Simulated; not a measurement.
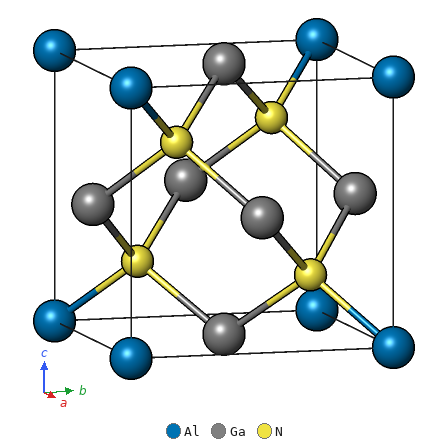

System: AlGa₃N₄, space group P-43m (No. 215). The picture shows the cell.

Starting cell:
```yaml
crystal:
  lattice:
    - [4.46534, 0.00000, 0.00000]
    - [0.00000, 4.46534, 0.00000]
    - [0.00000, 0.00000, 4.46534]
  atoms:
    - { symbol: Al, position: [0.00000, 0.00000, 0.00000] }
    - { symbol: Ga, position: [0.50000, 0.50000, 0.00000] }
    - { symbol: Ga, position: [0.50000, 0.00000, 0.50000] }
    - { symbol: Ga, position: [0.00000, 0.50000, 0.50000] }
    - { symbol: N, position: [0.75535, 0.75535, 0.24465] }
    - { symbol: N, position: [0.75535, 0.24465, 0.75535] }
    - { symbol: N, position: [0.24465, 0.75535, 0.75535] }
    - { symbol: N, position: [0.24465, 0.24465, 0.24465] }
```

Displacement pattern for amplitude 1 (x, y, z for each atom, in the order of the cell):
```json
{"atom": "Al1", "x": "0.00", "y": "0.00", "z": "0.00"}
{"atom": "Ga2", "x": "0.10", "y": "0.00", "z": "0.00"}
{"atom": "Ga3", "x": "-0.10", "y": "0.00", "z": "0.10"}
{"atom": "Ga4", "x": "0.00", "y": "0.00", "z": "-0.10"}
{"atom": "N5", "x": "0.41", "y": "-0.82", "z": "-0.41"}
{"atom": "N6", "x": "-0.41", "y": "0.00", "z": "0.41"}
{"atom": "N7", "x": "0.41", "y": "0.82", "z": "-0.41"}
{"atom": "N8", "x": "-0.41", "y": "0.00", "z": "0.41"}
```

Computed with an electronic-structure code: a normal mode of the cell frozen into a crystal at growing amplitude, by plane-wave density functional theory with PAW datasets, free energies less that of the undisturbed cell; scalar-relativistic. Level: r2SCAN, no spin polarisation.

wave cutoff 500 eV; k mesh 6×6×6; occupations Gaussian; smearing width 0.05 eV; k shift (0, 0, 0) (mesh steps); start relaxed.

The points at mode amplitude −0.15, −0.05, 0.1 and 0.2 follow from computed ones by symmetry.

Describe the result: the energy change and force along the mode against mode amplitude. The mode amplitude takes the values −0.200, −0.150, −0.100, −0.050, 0.000, 0.050, 0.075, 0.100, 0.125, 0.150, 0.175, 0.200 Å.

The energy rises on both sides of the starting structure, which is therefore the lowest of these points. The energy change is 1132.1 meV/cell at mode amplitude −0.200 Å and 1132.1 meV/cell at 0.200 Å; the lowest computed point is at mode amplitude 0.000 Å (0.0 meV/cell), and no other minimum shows. The force along the mode falls from 11.8 eV/Å at mode amplitude −0.200 Å to −11.8 eV/Å at 0.200 Å, and changes sign near 0.000 Å. The harmonic force constant k (E = k x²/2 near the start) is 54.2 eV/Å². The phonon wavenumber is 608 cm⁻¹.

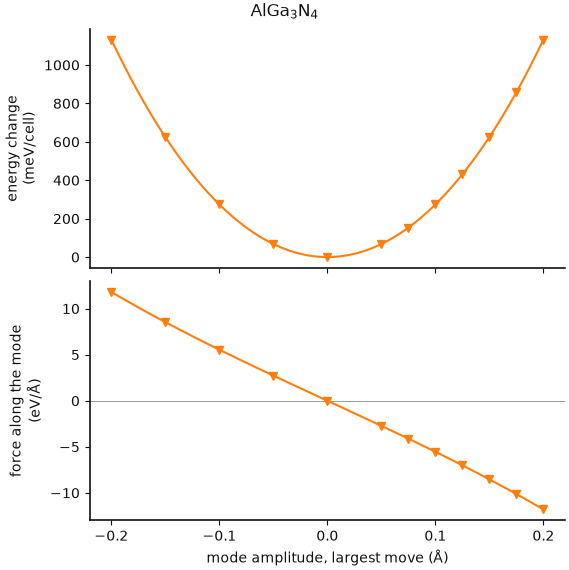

Cost: 8 of the runs behind this (r2SCAN single point; inputs of 8 atoms) took 9 to 26 s of wall time each (median 22 s), on 2 threads of Arm Neoverse V2 or Intel Xeon Platinum 8375C (Ice Lake). Launch command: `dft run input.yaml --threads 2 --pin off --max-ram 5120MiB --backend cpu --events-out ev --progress --plain --runs-dir out`. The hosts were shared, and the program was a development build.
